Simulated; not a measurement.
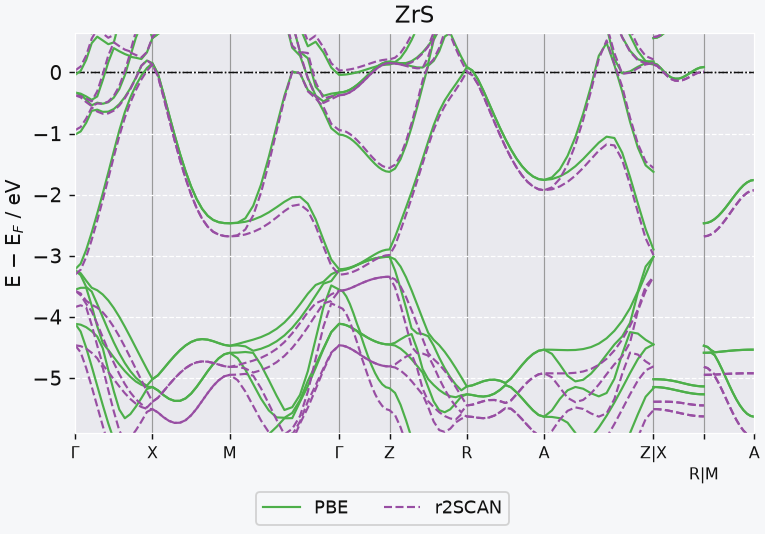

Band structures of ZrS, space group P4/nmm (No. 129), 4 atoms in the cell, by two methods on the same cell. Each is counted from its own Fermi level.

What changes from one method to the other?

Answer. Both give a metal. The 6 bands that come within 1 eV of the Fermi level differ by 0.11 eV on average and by 0.28 eV at most (at M).

Settings. PBE: DFT PBE, scalar-relativistic, plane waves, PAW, no spin polarisation, 12×12×8 k mesh, 420 eV cutoff. r2SCAN: DFT r2SCAN, scalar-relativistic, plane waves, PAW, no spin polarisation, 12×12×8 k mesh, 500 eV cutoff, Gaussian smearing of 0.1 eV.

Wall time of the runs with 4 atoms in the input: PBE single point, 52 s; r2SCAN single point, 1.7 min. They ran on one thread (processor not recorded). Each time covers all that its run computed. The program was a development build.
